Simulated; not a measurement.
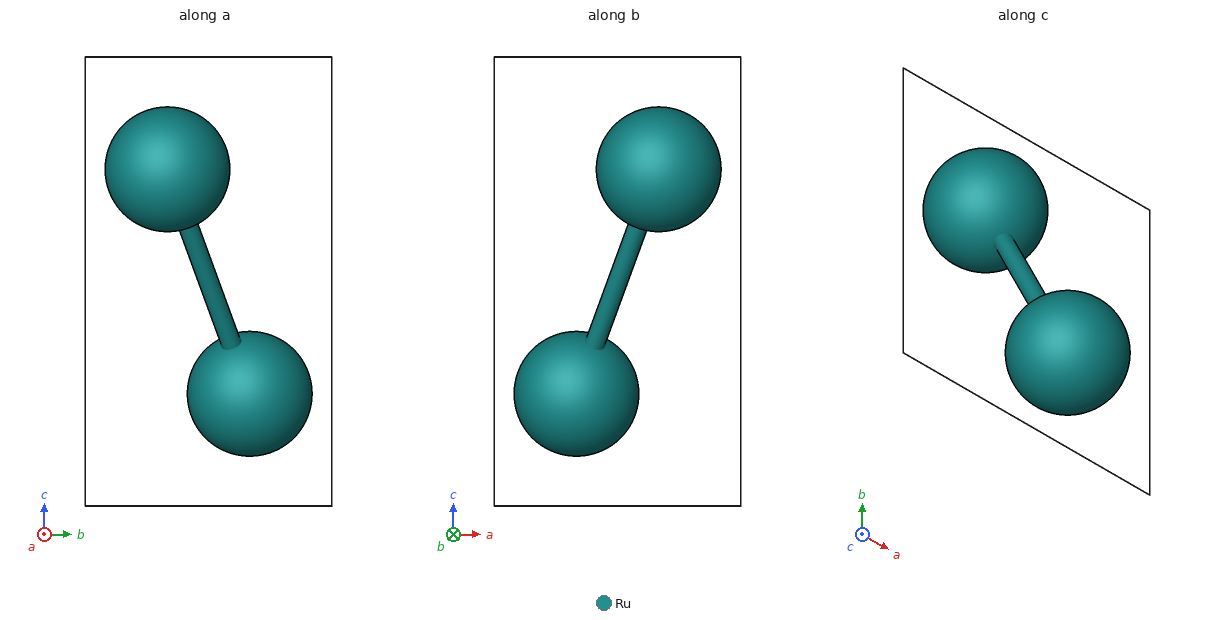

View along the a axis, along the b axis and along the c axis, drawn as a ball-and-stick model. Atoms at the boundary of the conventional unit cell (the box) are drawn once for each face, edge or corner they touch.

What is the cell content?

2 (ruthenium), counting shared atoms by their share.

Lattice type?

Primitive hexagonal.

Which space group does it belong to?

P6_3/mmc (No. 194), with Ru on 2c.

What structure family is shown?

Hexagonal close-packed (Mg type).

Describe the connectivity.

The bonds build a three-dimensional framework.

It derives from a structure listed in the Materials Project. Earlier steps of the study may have refined or changed the cell and positions. It went into a calculation with the program.

At this level of theory the cell isn't at rest (compressed, at 6 GPa), so its distances can differ from those at equilibrium, the more so the softer the solid.

A run of the PBE single point behind this (2 atoms in its input) took 1.1 s of wall time on one thread of Intel Xeon Platinum 8488C (Sapphire Rapids), with a peak memory of 0.3 GiB. The host was shared, and the program was a development build.
